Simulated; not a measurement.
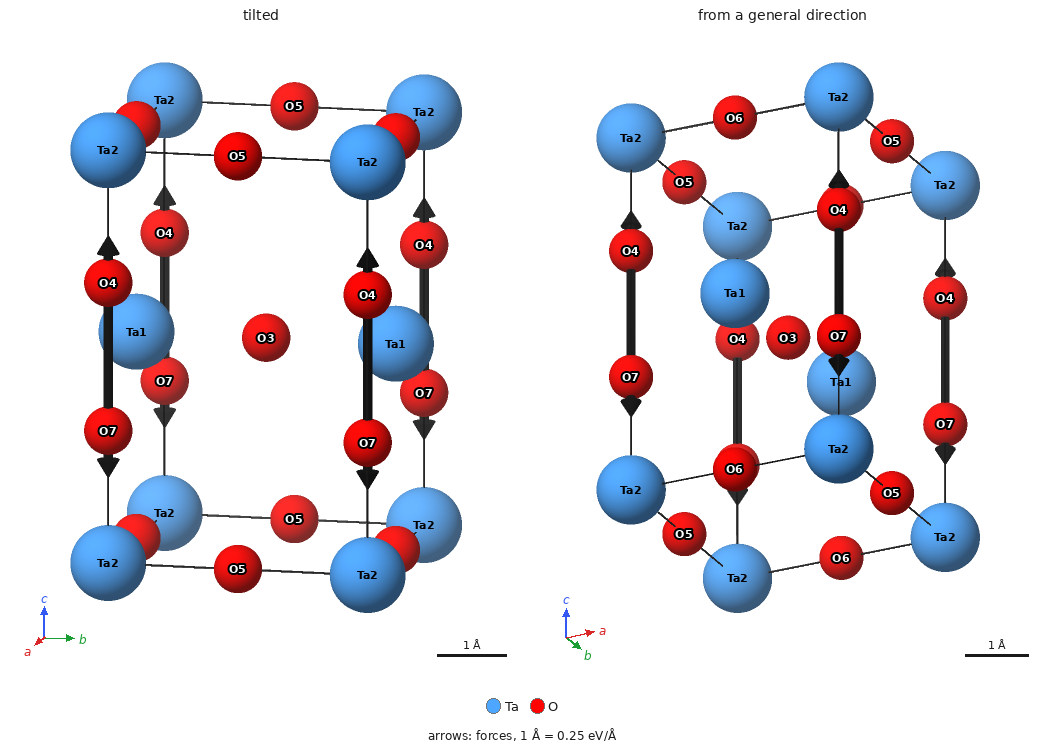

Drawn in the spheres-only manner and seen slightly off an axis and from a general direction. Atoms at the boundary of the simulation cell (the box) are drawn once for each face, edge or corner they touch. The arrows are the computed forces on the atoms.

System: Ta$_{2}$O$_{5}$. Electronic-structure method: unnamed code, DFT PBEsol, scalar-relativistic, plane waves, PAW. Parameters: a cutoff energy of 420 eV, k-points on a 10×10×6 grid, Gaussian smearing of 0.03 eV, no spin polarisation.

> Could this be the end point of a relaxation?

No. The atoms still feel forces of up to about 0.64 eV/Å, far above a usual threshold of 0.01 to 0.03 eV/Å.

> Which atom feels the largest force?

O4 and O7, about 0.64 eV/Å.

The initial geometry was a structure listed in the Materials Project. The cell was then strained or its atoms displaced on purpose. The program was used for an electronic-structure calculation on it.

The PBEsol single point behind this (7 atoms in its input) took 18 s (wall time) on 2 threads of Intel Xeon Platinum 8259CL (Skylake/Cascade Lake), with a peak memory of 0.61 GiB. The host was shared, so the time is rough. The program was a development build.
